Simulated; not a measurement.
## Mending a geometry relaxation on LuBi2BrO4

System: LuBi2BrO4 (8 atoms in the cell).
Method of the first run: DFT, PBE, plane waves, PAW.

The structure derives from an entry of the Crystallography Open Database. Text and figures count atoms from 1; the logs count them from 0 in places.

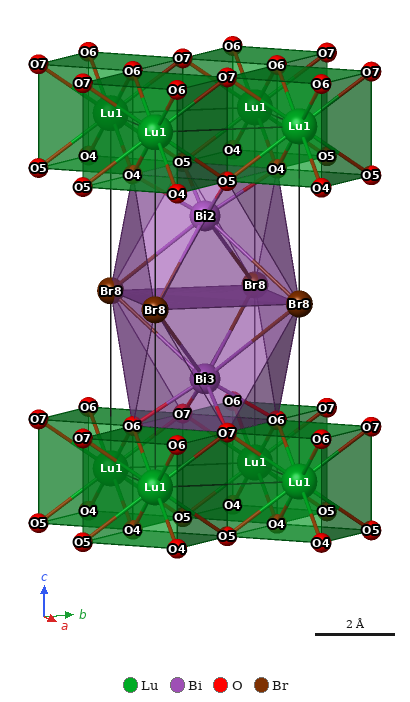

The structure as given in the input (polyhedral view of the cell of the calculation, seen slightly off an axis; polyhedra are completed across the faces of the cell; atoms are numbered from 1 in the order of the input).

## The input, the first run
```yaml
crystal:
  lattice:
    - [3.842147, 0.0, 0.0]
    - [0.0, 3.842147, 0.0]
    - [0.0, 0.0, 9.123198]
  atoms:
    - { symbol: Lu, position: [0.0, 0.0, 0.0] }
    - { symbol: Bi, position: [0.5, 0.5, 0.7293] }
    - { symbol: Bi, position: [0.5, 0.5, 0.2707] }
    - { symbol: O, position: [0.5, 0.0, 0.854] }
    - { symbol: O, position: [0.0, 0.5, 0.854] }
    - { symbol: O, position: [0.5, 0.0, 0.146] }
    - { symbol: O, position: [0.0, 0.5, 0.146] }
    - { symbol: Br, position: [0.0, 0.0, 0.5] }
  symmetry: { tolerance: 0.0003 }
kpoints:
  mp_grid: { grid: [5, 5, 2], shift: [0, 0, 0] }
magnetization:
  spin_polarized: false
scf:
  max_iter: 80
hamiltonian:
  pseudopotentials: { kind: paw }
  xc: pbe
basis:
  ecutwfc: 420
output:
  forces: true
  stress: true
  eigenvalues: true
relax:
  max_steps: 40
  cell: {}
```

Launched with:
```bash
dft run input.yaml --threads 1 --pin off --max-ram 2560MiB --backend cpu --events-out ev --progress --plain --runs-dir out
```

Hardware: 1 thread of Arm Neoverse V1, 24 GiB of memory available, shared host.

## Output (the first run)
```
Error: YAML parse error: `scf.occupations.method` is required: fixed only where the cell keeps a band gap throughout the run, explicit beside scf.occupations.values (under evaluate: without them), else a smearing such as fermi_dirac (scf.occupations.width is optional; its entry in the input reference gives the default)
```

Q: What went wrong, and how is the input to be mended?

A: This input holds a deliberate fault: no occupation method (`scf.occupations`). The program refused the input: “YAML parse error: `scf.occupations.method` is required: fixed only where the cell keeps a band gap throughout the run, explicit beside scf.occupations.values (under evaluate: without them), else a smearing such as fermi_dirac (scf.occupations.width is optional; its entry in the input reference gives the default)”

A run of the same system that converges differs from this input as follows (lines with − go, lines with + come):
```diff
-  max_iter: 80
+  occupations: { method: fermi_dirac }
```

## Output, shortened to warnings, some set-up lines, iterations and results (the second run)
```
Basis set: ecut = 420 eV, 2647 PW (Γ), exchange–correlation on 54×54×128 points (8 copies of the dense FFT grid, shifted against one another)
Symmetry: 16 space group operations
k-points: 12 of 50
Initial density: superposition of atomic densities (neutral atoms: chi_scale 0, normalization atom), corrected by the library's trained network
[...]
SCF iter   1: F=—  HF=-44584.037801 eV  |F-HF|=—  |Δ(HF+E_count)|=         —  Δρ=1.18e-3  dr2=1.03e-3  ethr=1.77e-3  ⟨swp⟩=9.1  Hψ=2887  notcnv=0  defer=1
SCF iter   2: F=—  HF=-44584.036794 eV  |F-HF|=—  |Δ(HF+E_count)|=   1.01e-3  Δρ=6.35e-4  dr2=3.34e-4  ethr=1.20e-6  ⟨swp⟩=3.9  Hψ=2157  notcnv=0  defer=1
SCF iter   3: F=—  HF=-44584.037152 eV  |F-HF|=—  |Δ(HF+E_count)|=   3.57e-4  Δρ=2.88e-4  dr2=1.05e-4  ethr=3.89e-7  ⟨swp⟩=2.0  Hψ=1106  notcnv=0  defer=1
SCF iter   4: F=—  HF=-44584.037143 eV  |F-HF|=—  |Δ(HF+E_count)|=   8.48e-6  Δρ=9.16e-5  dr2=1.50e-5  ethr=1.23e-7  ⟨swp⟩=2.6  Hψ=1126  notcnv=0  defer=1
SCF iter   5: F=—  HF=-44584.037174 eV  |F-HF|=—  |Δ(HF+E_count)|=   3.07e-5  Δρ=5.47e-5  dr2=3.12e-6  ethr=1.74e-8  ⟨swp⟩=2.8  Hψ=1352  notcnv=0  defer=1
[... 76 lines ...]
SCF iter   4: F=—  HF=-44584.107221 eV  |F-HF|=—  |Δ(HF+E_count)|=   4.25e-7  Δρ=4.30e-7  dr2=2.13e-10  ethr=5.65e-12  ⟨swp⟩=2.0  Hψ=1140  notcnv=0
SCF iter   5: F=—  HF=-44584.107221 eV  |F-HF|=—  |Δ(HF+E_count)|=  6.55e-11  Δρ=1.84e-7  dr2=4.32e-11  ethr=1.00e-12  ⟨swp⟩=9.8  Hψ=4012  notcnv=0
SCF iter   6: F=-44584.107221 eV  HF=-44584.107221 eV  |F-HF|=0.00e0  |Δ(HF+E_count)|=  4.37e-11  Δρ=1.06e-7  dr2=1.95e-11  ethr=1.00e-12  ⟨swp⟩=5.5  Hψ=2730  notcnv=0
SCF 10 converged in 6 iterations: F = -44584.107221 eV  dr2 = 1.95e-11
relax step  10: F+E_penalty+E_count = -44584.10722088 eV  Δ(F+E_penalty+E_count) = -3.644e-4 eV  max|allowed force component| = 2.096e-4 eV/Å  Δτ_max = 0.0000 Å  P = +0.001 …
basis re-selected at this cell: Δ(F+E_penalty+E_count) = -3.644e-4 eV, ΔP = +0.001 GPa vs the last step (what re-selecting the basis moved, of the pressure what is left beyond the Pulay correction that the steps carried, after the strain that the cell walked since its last selection, with what the …
SCF converged after 6 iterations
Free energy (F): -44584.107221 eV
Harris-Foulkes:  -44584.107221 eV  (|F-HF|=0.00e0)
Internal energy: -44584.107091 eV  (E = F + TS)
E sigma→0 (E₀):  -44584.107156 eV
Entropy (-TS):   -0.000129 eV (-0.016 meV/atom)
Fermi energy:    9.917542 eV
--- Per-component energies (eV) ---
  E_band       = -212.026427
  E_kinetic    = 1853.836781
  E_local      = -15559.503042  (includes V_loc(G=0)·N_el)
  E_nonlocal   = 1968.095478
  E_hartree    = 6464.880277
  E_xc         = -1082.468794
  E_vxc        = -1029.419300  (∫ρ·V_xc dr)
  E_paw        = -31580.158329  (= ΣΔE_a)
  E_vpaw       = -374.805957  (= ΣTr[D̂ρ^β])
  E_aug_tail   = 0.009018  (compensation charges beyond the density's cutoff)
  E_ewald      = -6648.798480
  E_smearing   = -0.000129  (= −TS)
  E_closure    = -0.000000  (closes the sum)
  Σ components = -44584.107221   (vs F -44584.107221, Δ=0.00e0)
--- Forces (eV/Å), atoms counted from 1 ---
  atom   1  Lu     0.00000000    -0.00000000     0.00000000
  atom   2  Bi     0.00000000     0.00000000     0.00020963
  atom   3  Bi     0.00000000     0.00000000    -0.00020963
  atom   4  O      0.00000000     0.00000000     0.00013174
  atom   5  O      0.00000000     0.00000000     0.00013174
  atom   6  O      0.00000000     0.00000000    -0.00013174
  atom   7  O      0.00000000     0.00000000    -0.00013174
  atom   8  Br    -0.00000000     0.00000000     0.00000000
  max |Σ_I F_I| component: 1.83e-29 eV/Å
--- Stress (GPa, compression-positive) ---
       -0.000315       0.000000       0.000000
        0.000000      -0.000315       0.000000
        0.000000       0.000000       0.002467
  P = ⅓ Tr σ = 0.0006 GPa (0.006 kbar)
--- Relaxed structure (7 steps of the walk, 7 accepted, 3 SCFs on fresh bases) ---
  F+E_penalty+E_count = -44584.10722088 eV   max|allowed force component| = 2.096e-4 eV/Å   (the final SCF, on the basis selected at the relaxed cell)
  cell:  # Å, volume = 141.2409 Å³
    - [3.8868445528634075, -7.22932092320823e-34, 0.0]
[...]
```

## The two runs side by side

```tsv
quantity	the first run	the second run
outcome	refused	converged
free energy per atom (eV)	–	−5573.0134
pressure (GPa)	–	0.00
volume per atom (Å³)	–	17.66
largest force (eV/Å)	–	0.000
SCF iterations	–	66
irreducible k-points	–	12
```

Notes on the second run: Spin–orbit coupling is left out, which matters for Bi.
